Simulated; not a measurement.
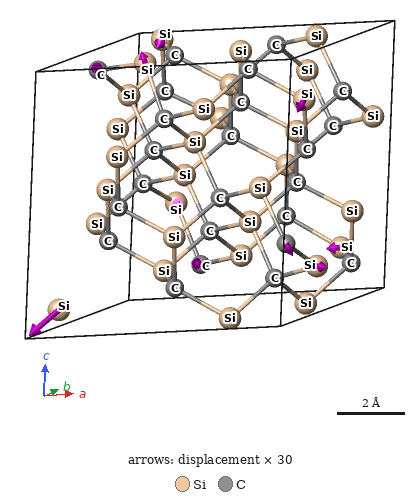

This is a relaxation of a defect cell of composition Si₂₅C₂₄ (cell charge +1). The starting structure is drawn; purple arrows show the displacements, magnified 30 times.

A ball-and-stick model of the cell of the calculation, seen slightly off an axis.

Case: Si interstitial, charge +1, atoms relaxed at the host's cell.

Level of theory: DFT PBE, scalar-relativistic, plane waves, PAW. Settings: plane-wave cutoff 420 eV; k-point mesh 2 × 2 × 2; occupations gaussian; smearing width 0.01 eV; mesh shifted by (0.5, 0.5, 0.5); collinear spin; atoms relaxed in a fixed cell; force threshold 0.025 eV/Å; at most 45 steps.

> What happened in the run?

Over 3 geometry steps the energy falls by 14.9 meV per cell of the calculation. The largest force component goes from 0.28 to 0.016 eV/Å. The atom that moves furthest is a Si atom (0.042 Å along [−1 −1 −1]). By element the largest moves are Si 0.042 Å, C 0.014 Å. The lattice vectors keep their values. Among the contacts that change: Si–Si 2.339 → 2.355 Å, Si–Si 2.332 → 2.320 Å, C–Si 2.025 → 2.035 Å, C–Si 1.908 → 1.917 Å. Cost: 85 s on 4 threads of Arm Neoverse V1, with other jobs on the host, peak memory 1.6 GiB.

Limits of the set-up: the k-point mesh may be coarse for a cell with partly filled bands; the periodic images lie only 8.0 Å apart, so the values are limited by the cell's size; the cell is charged, on a uniform background, and energies carry no finite-size correction.
